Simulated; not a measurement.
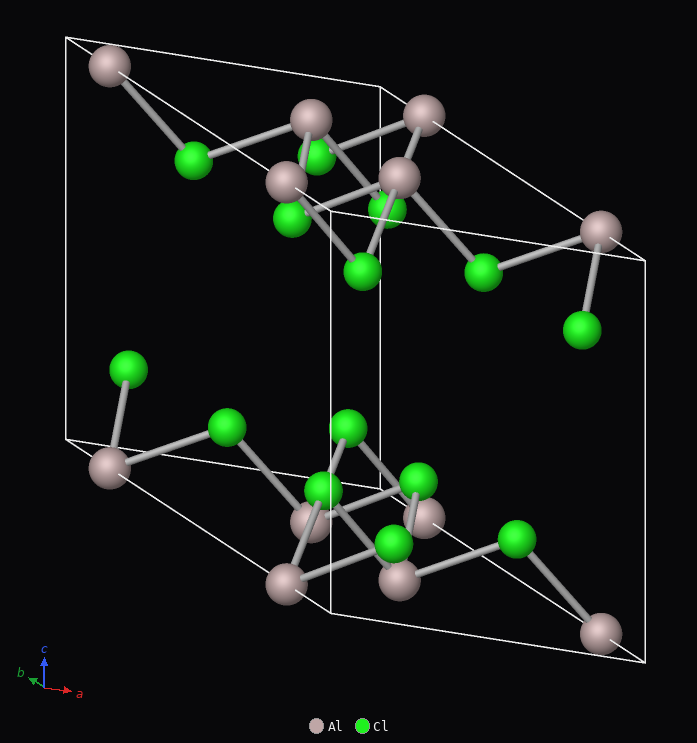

An orthographic ball-and-stick view of the structure, slightly off an axis. The edges of the conventional unit cell are marked. Cell: a = 6.03 Å, b = 10.44 Å, c = 7.05 Å, α = 90.00°, β = 106.01°, γ = 90.00°.

The initial geometry was a structure as deposited in the Crystallography Open Database. Earlier steps of the study, as a rule a relaxation of our own, may have changed the cell and positions, so they can lie some per cent off the listed ones. A calculation with the program used it as input.

### In words:

The compound is AlCl3. The symmetry is that of C2/m (No. 12), on a base-centred monoclinic lattice. One cell contains 4 Al, 12 Cl, 16 atoms in all. The Al atoms are each bonded to six Cl in a distorted octahedral arrangement at about 2.3 Å. Around each Cl lie two Al in a bent arrangement at about 2.3 Å. The contacts within bonding distance build AlCl3 layers parallel to (001).

Run with DFT PBE, scalar-relativistic, plane waves, PAW and these settings: an energy cutoff of 420 eV, k-points about 0.23 Å⁻¹ apart, Gaussian smearing of 0.02 eV, no spin polarisation.

### How large a gap does the method give, if there is one?

An insulator at this level, with a gap of 5.29 eV, indirect.

### State the Bader charges by element.

Al +2.40 e; Cl -0.80 e.

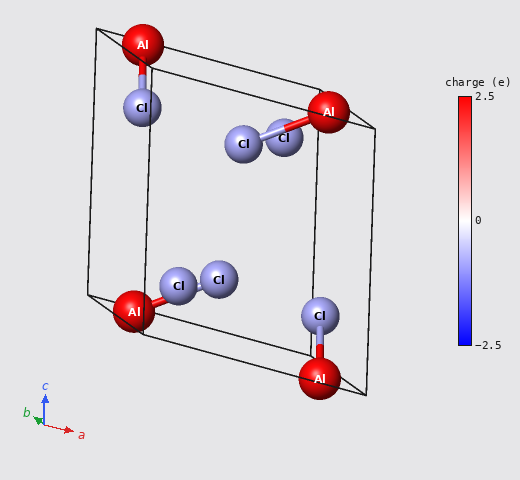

The atoms coloured by those charges. The run's cell of 8 atoms is drawn, so axes and origin can differ from the first picture.

### Do the forces and the stress vanish for this geometry?

Yes. All forces vanish to within 0.01 eV/Å. The pressure is 0.0 GPa, close to zero.

Run time: the PBE single point behind this (8 atoms in its input) took 4.3 min on one thread of Intel Xeon at 2.5 GHz (Skylake/Cascade Lake), with a peak memory of 0.96 GiB. Launch command: `dft run input.yaml --threads 1 --pin off --max-ram 2560MiB --backend cpu --events-out ev --progress --plain --runs-dir out`. The host was shared with other jobs. The program was a development build.
